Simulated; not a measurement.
**InP: density, localisation and related maps**

```
In P
1.0
     0.00000    7.28756    0.00000
    -4.20747    0.00000    0.00000
     0.00000    0.00000    6.90212
In P
4 4
Direct
  0.18578 0.50000 0.47561
  0.68578 0.00000 0.47561
  0.31422 0.00000 0.02459
  0.81422 0.50000 0.02459
  0.14987 0.50000 0.86931
  0.64987 0.00000 0.86931
  0.35013 0.00000 0.38049
  0.85013 0.50000 0.38049
```

Space group Cm; a cell that goes back to a database of computed crystals (as listed there, or changed since), not necessarily the ambient phase; not relaxed (largest force 1.9 eV/Å).

These are results of an electronic-structure code, DFT PBE, scalar-relativistic, plane waves, PAW, not measurements.

The density is the valence pseudo-density of a PAW calculation; it isn't the true density close to the nuclei.

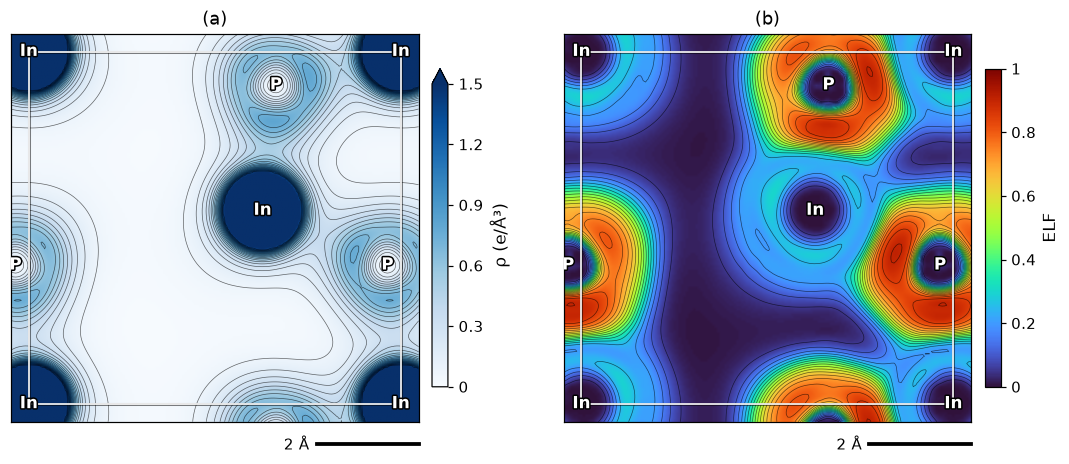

Figure 1. (a) valence charge density (pseudo); (b) ELF on the (010) plane of the conventional cell.

Question: Describe what can be read from this map.

Answer:
- Atoms in the plane: In and P.
- In–P (2.47 Å): ρ at the midpoint is about 0.5 e/Å³; the ELF peaks at about 0.90 in the valence shell of P, 0.8 Å from its nucleus, and is about 0.50 at the midpoint.
- In–P (2.53 Å): ρ at the midpoint is about 0.45 e/Å³; the ELF peaks at about 0.90 in the valence shell of P, 0.9 Å from its nucleus, and is about 0.55 at the midpoint.
- In–P (2.67 Å): the density is about 0.37 e/Å³ at the midpoint; the ELF peaks at about 0.90 in the valence shell of P, 0.9 Å from its nucleus, and is about 0.55 at the midpoint.
- In–P (2.73 Å): the density is about 0.34 e/Å³ at the midpoint; the ELF peaks at about 0.90 in the valence shell of P, 0.8 Å from its nucleus, and is about 0.55 at the midpoint.
- Between the atoms the lowest density in this plane is 0.008 e/Å³.

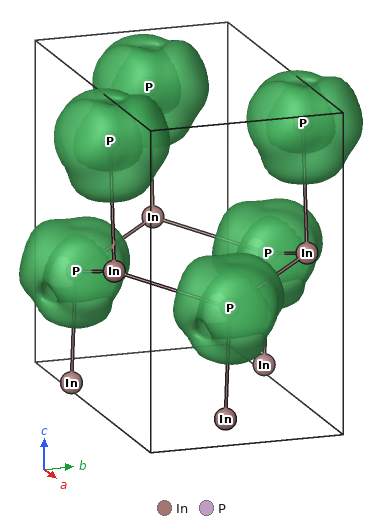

Figure 2. Isosurface of the ELF at 0.75 (green), seen slightly off an axis. Core shells and regions of very low density are left out. Sticks mark near contacts.

Question: Where are the electrons localised?

Answer: The ELF exceeds this value in four regions wrapped around P (the valence shell of each), counted in one cell of 8 atoms. Any copies at cell faces, edges or corners count once.

Cost: a run of the PBE single point behind this (4 atoms in its input) needed 77 s on one thread of Arm Neoverse N1, with a peak memory of 0.5 GiB. Launch command: `dft run input.yaml --threads 1 --pin off --max-ram 2048MiB --backend cpu --events-out ev --progress --plain --runs-dir out`. The host was shared, and the program was a development build.
